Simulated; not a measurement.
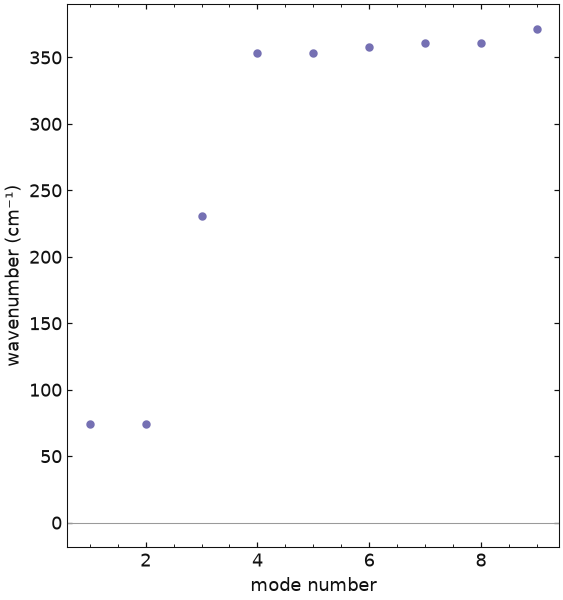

The picture above shows the zone-centre optical phonon frequencies (the three acoustic modes are left out) for GaP, space group P6_3mc (No. 186).

Structure:
```cif
data_structure
_symmetry_space_group_name_H-M 'P 1'
_symmetry_Int_Tables_number 1
_cell_length_a 3.8344
_cell_length_b 3.8344
_cell_length_c 6.3214
_cell_angle_alpha 90.000
_cell_angle_beta 90.000
_cell_angle_gamma 120.000
_cell_volume 80.49
loop_
_atom_site_label
_atom_site_type_symbol
_atom_site_fract_x
_atom_site_fract_y
_atom_site_fract_z
_atom_site_occupancy
Ga1 Ga 0.66667 0.33333 0.50010 1
Ga2 Ga 0.33333 0.66667 0.00010 1
P1 P 0.66667 0.33333 0.87390 1
P2 P 0.33333 0.66667 0.37390 1
```

Calculation: harmonic phonon frequencies at the zone centre with atoms at rest in the given cell, without the long-range term of polar modes, the three translations left out, imaginary frequencies are negative; plane waves with PAW datasets, Γ-centred k mesh. Level: PBE, no spin polarisation.

wave cutoff 420 eV; k mesh 12×12×4; occupations fixed; pressure 3 GPa; phonon method linear response.

This calculation gives: highest mode 371.4 cm⁻¹ and lowest optical mode 73.9 cm⁻¹.

Now the cell is compressed by 4.9 % in volume, to 19.14 Å³/atom, with shape and atoms relaxed (pressure 8 GPa against 3). The second calculation uses k mesh 12×12×6. Predict the effect.

The highest mode rises from 371.4 to 396.2 cm⁻¹ (+6.7 %) and the lowest optical mode falls from 73.9 to 67.4 cm⁻¹ (−8.8 %). The shift of the highest mode amounts to a Grüneisen parameter of 1.29.

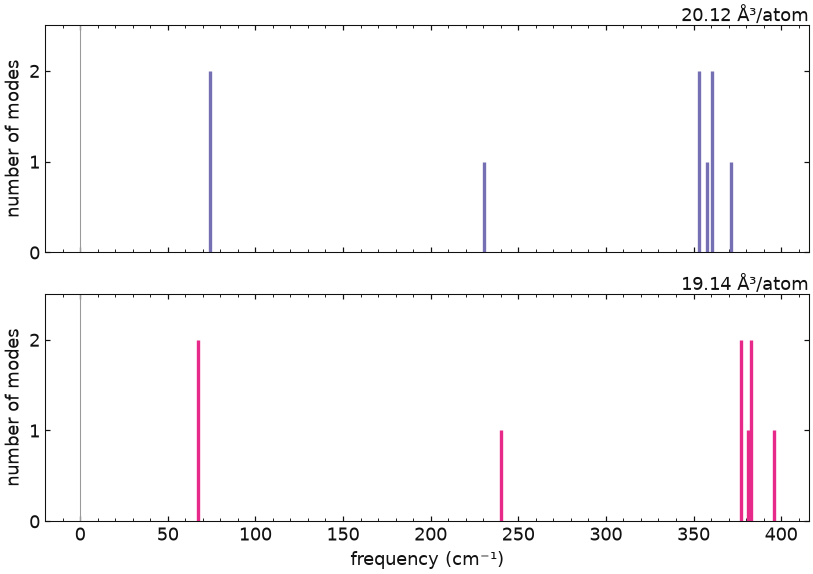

The two results together.

For both, limits of the calculation: response not fully shown to be converged on the k mesh.

Timing: of two timed runs behind this (PBE phonon), the shorter took 5.4 min of wall time and the longer 6.4 min, on one thread of Intel Xeon Platinum 8488C (Sapphire Rapids). Launch command: `dft run input.yaml --threads 1 --pin off --max-ram 3072MiB --backend cpu --events-out ev --progress --plain --runs-dir out`. The hosts were shared with other jobs. The program was a development build.
